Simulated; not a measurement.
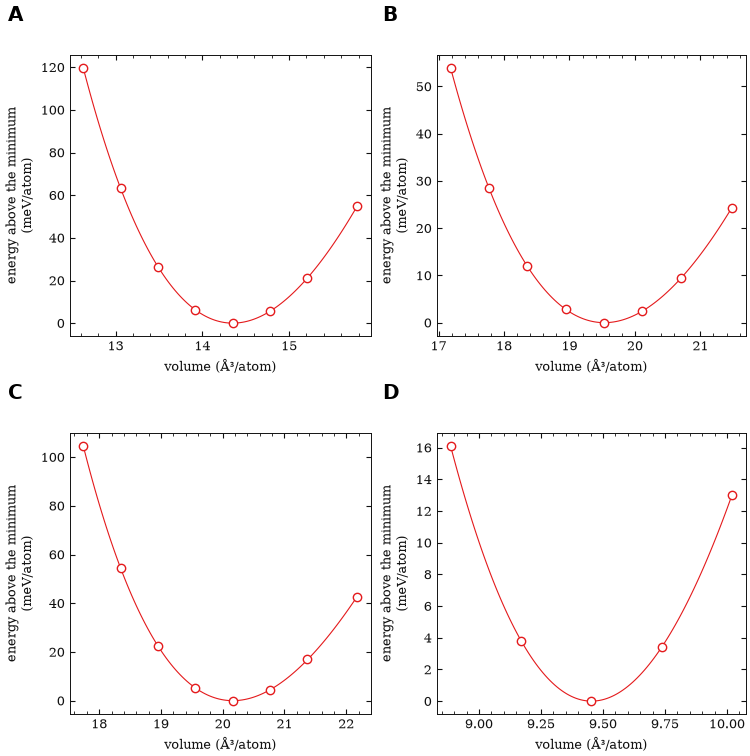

Each panel shows the energy above the minimum against volume for one of these solids: CoSn₃, Cmce (No. 64); In₃GaN₄, P6_3mc (No. 186); MgO₂, Pa-3 (No. 205); NaGa₄, I4/mmm (No. 139).

Computed with an electronic-structure code: third-order Birch-Murnaghan fit to density functional energies at scaled volumes of the given relaxed cell, shape and atoms relaxed at each volume (as far as symmetry leaves them free); energies count from the fitted minimum; plane waves with PAW datasets, Γ-centred k mesh. Level: PBEsol, no spin polarisation.

Which panel belongs to which solid?

A is In₃GaN₄ (energy above the minimum from 0.0 meV/atom to 119.6 meV/atom, V0 14.35 Å³/atom, B0 146 GPa); B is NaGa₄ (energy above the minimum from −0.1 meV/atom to 53.9 meV/atom, V0 19.53 Å³/atom, B0 48 GPa); C is CoSn₃ (energy above the minimum from −0.2 meV/atom to 104.4 meV/atom, V0 20.16 Å³/atom, B0 85.4 GPa); D is MgO₂ (energy above the minimum from 0.0 meV/atom to 16.1 meV/atom, V0 9.454 Å³/atom, B0 136 GPa).

For CoSn₃, limits of the calculation: no spin polarisation, a magnetic state may lie lower.

For In₃GaN₄, limits of the calculation: a crossing between the sampled k points may be missed; the gap is small or closes, and spin-orbit coupling could change it; narrow smearing for a metal.

Cost: 29 of the runs behind this (inputs of 5 to 16 atoms) needed 4.1 s to 3.1 min of wall time each (median 94 s), on 1 to 4 threads of various AMD EPYC, Arm Neoverse and Intel Xeon processors. The hosts were shared with other jobs. The program was a development build.
